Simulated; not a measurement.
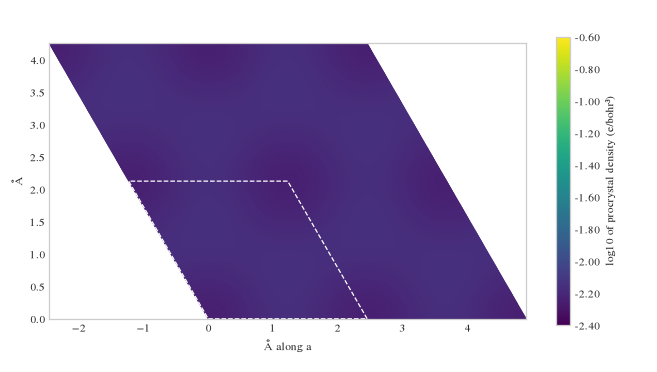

Procrystal electron density of C (R-3m), computed on the section z = 0.500 (parallel to a and b; the dashed line is one cell). It is the sum of the densities of spherically averaged neutral Hartree-Fock atoms, not a self-consistent density. The black line is the 0.01 e/bohr³ contour that bounds the voids. The usual level for crystal voids is 0.002 e/bohr³; this crystal has almost no region below it, so a higher level is used, which marks the interstitial space of lowest density.

Source of the atomic positions: coordinates from a relaxation with DFT r2SCAN, scalar-relativistic, plane waves, PAW.

```cif
data_structure
_symmetry_space_group_name_H-M 'R-3m:H'
_symmetry_Int_Tables_number 166
_cell_length_a 2.4557
_cell_length_b 2.4557
_cell_length_c 21.7172
_cell_angle_alpha 90.000
_cell_angle_beta 90.000
_cell_angle_gamma 120.000
_cell_volume 113.42
loop_
_atom_site_label
_atom_site_type_symbol
_atom_site_symmetry_multiplicity
_atom_site_Wyckoff_symbol
_atom_site_fract_x
_atom_site_fract_y
_atom_site_fract_z
_atom_site_occupancy
C1 C 6 c 0.66667 0.33333 0.25228 1
C2 C 6 c 0.00000 0.00000 0.25228 1
```

Question: What share of the cell is void by this measure?

Answer: The voids take about 18 % of the cell (20 Å³ of 113.4 Å³) and are bounded by about 64 Å² of surface per cell.

Question: What shape does the empty space take in three dimensions?

Answer: Where they connect, they form a two-dimensional network in layers parallel to (001).

Question: How low does the density fall, and where?

Answer: To about 0.0057 e/bohr³ near 0.00, 0.00, 0.50 (fractional), 2.3 Å from the nearest nucleus.

Question: At what density do the voids first join through the crystal?

Answer: At about 0.0069 e/bohr³, as a two-dimensional network in layers parallel to (001).

Time and hardware: the r2SCAN cell relaxation behind this (4 atoms in its input) took 5.9 min of wall time on one thread (processor not recorded). The program was a development build.
